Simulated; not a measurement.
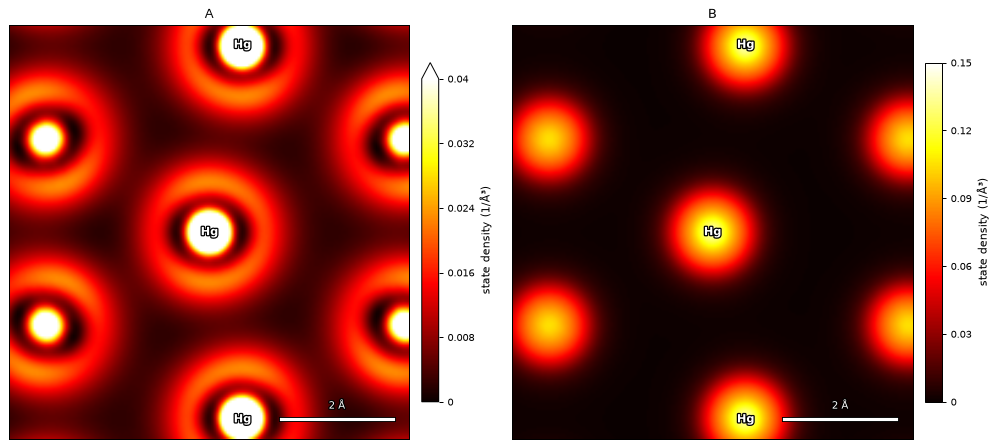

Hg: densities of the states in two energy windows, on the (010) plane of the conventional cell.

Space group I-42d. Spin-orbit coupling, left out here, splits and shifts the levels of such heavy elements, by tenths of an eV up to several eV. The cell comes from a database of computed structures, not from a measurement.

Method: DFT PBE, scalar-relativistic, plane waves, PAW.

The plotted fields are those of the smooth pseudo-waves, so they aren't physical inside the PAW spheres.

```
Hg
1.0
     6.45429    0.00000    0.00000
     0.00000    6.45429    0.00000
     0.00000    0.00000    6.68939
Hg
8
Direct
  0.20427 0.75000 0.12500
  0.70427 0.25000 0.62500
  0.79573 0.25000 0.12500
  0.29573 0.75000 0.62500
  0.25000 0.29573 0.37500
  0.75000 0.79573 0.87500
  0.25000 0.20427 0.87500
  0.75000 0.70427 0.37500
```

### The windows, about the Fermi level, are −6.5 to −4.3 eV and −1.2 to 0.0 eV. Which panel shows which?

Panel A: −1.2 to 0.0 eV, the filled states just under the Fermi level, mainly Hg 6s (over 95 %).
Panel B: −6.5 to −4.3 eV, the lower third of the occupied valence band, mainly Hg 5d (95 %).
The characters are Löwdin shares on a minimal set of atomic orbitals.

Cost of the run: 63 s on 1 thread of Arm Neoverse N1 (shared host), peak memory 0.48 GiB.
